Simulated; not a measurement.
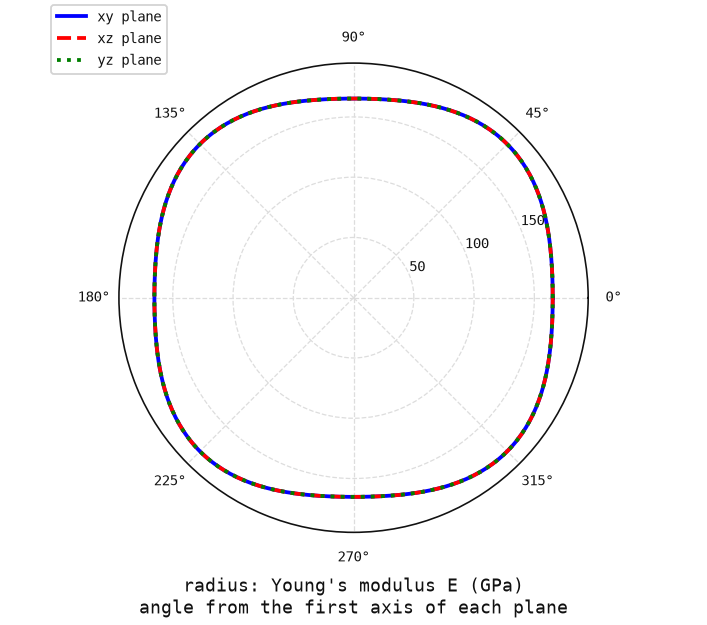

The figure shows the Young's modulus as a function of direction in the xy, xz and yz planes.

Calculation: plane-wave DFT, no spin polarisation; elastic constants in Voigt order on the axes of the given cell. Level: LDA.

Question: For which of these solids was it computed?
A. InP, P6_3mc (No. 186), 25.7 Å³/atom
B. CaO, Fm-3m (No. 225), 13.9 Å³/atom
C. GaN, P6_3mc (No. 186), 11.3 Å³/atom
D. CdS, P6_3mc (No. 186), 25.1 Å³/atom

Answer: B, CaO: E along x, y, z: 165, 165, 165 GPa. The others give: InP, E along x, y, z: 89.7, 89.7, 113 GPa; CdS, E along x, y, z: 56.4, 56.4, 70.9 GPa; GaN, E along x, y, z: 297, 297, 353 GPa.

For CaO, limits of the calculation: cell stressed by over 3 GPa.

For CdS, limits of the calculation: cell stressed by over 3 GPa.

For GaN, limits of the calculation: cell stressed by over 3 GPa.

Timing: 4 timed runs behind this (LDA elastic-constant; inputs of 2 to 4 atoms) took 2.7 s to 2.4 min of wall time each, on 2 threads of various AMD EPYC, Arm Neoverse and Intel Xeon processors. The hosts were shared, and the program was a development build.
